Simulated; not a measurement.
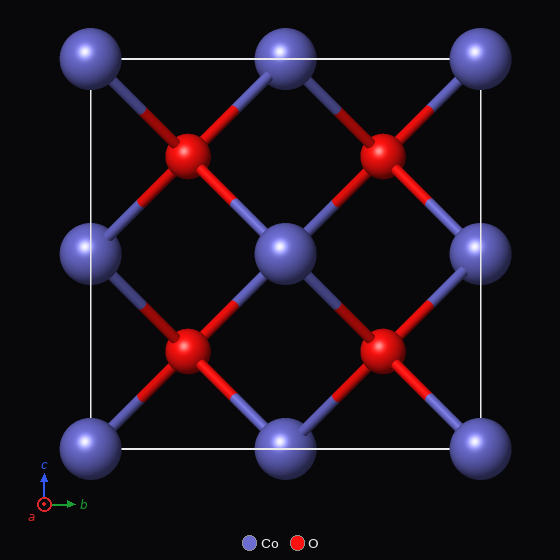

An orthographic ball-and-stick view of the structure, along the a axis. Thin lines show the conventional unit cell, with boundary atoms drawn in all their periodic places.

Cell: a = 4.54 Å, b = 4.54 Å, c = 4.54 Å, α = 90.00°, β = 90.00°, γ = 90.00°.

Treated as bonds: Co–O up to 2.48 Å (cut-off distances).

The composition is CoO.

Q: What lattice type does the structure have?

A: Face-centred cubic.

Q: Describe the coordination of O.

A: Each O has four Co in a tetrahedral arrangement at about 2.0 Å.

Q: How far does the bonding extend?

A: The bonds build a three-dimensional framework.

Its origin is a structure listed in the Materials Project. The final geometry of a relaxation with the program, DFT r2SCAN, scalar-relativistic, plane waves, PAW is shown.

Timing: the r2SCAN cell relaxation behind this (2 atoms in its input) took 40 s of wall time on one thread of Arm Neoverse V2, with a peak memory of 0.46 GiB. The host was shared, so the time is rough. The program was a development build.
